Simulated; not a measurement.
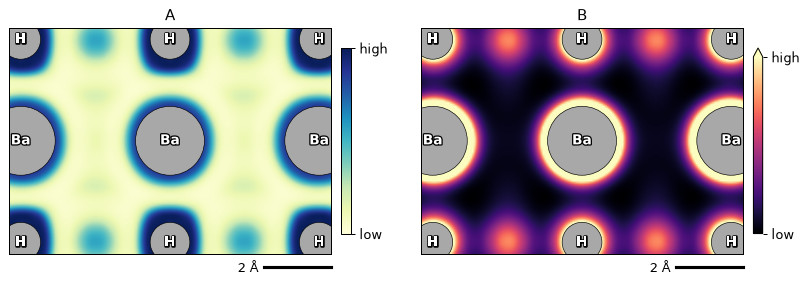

BaH2: 2 fields on the (100) plane of the conventional cell, with unlabelled colour scales. Grey discs cover the atomic cores.

Space group P6₃/mmc; a cell that goes back to a database of computed crystals (as listed there, or changed since), not necessarily the ambient phase.

Theory: DFT PBE, scalar-relativistic, plane waves, PAW.

Question: Match the panels to the quantities (electron localisation function and valence pseudo-density).

Answer: Panel A: electron localisation function. Panel B: valence pseudo-density.

Cost: a run of the PBE cell relaxation behind this needed 6.8 s on 2 threads of Intel Xeon Platinum 8259CL (Skylake/Cascade Lake). Shared host; development build.
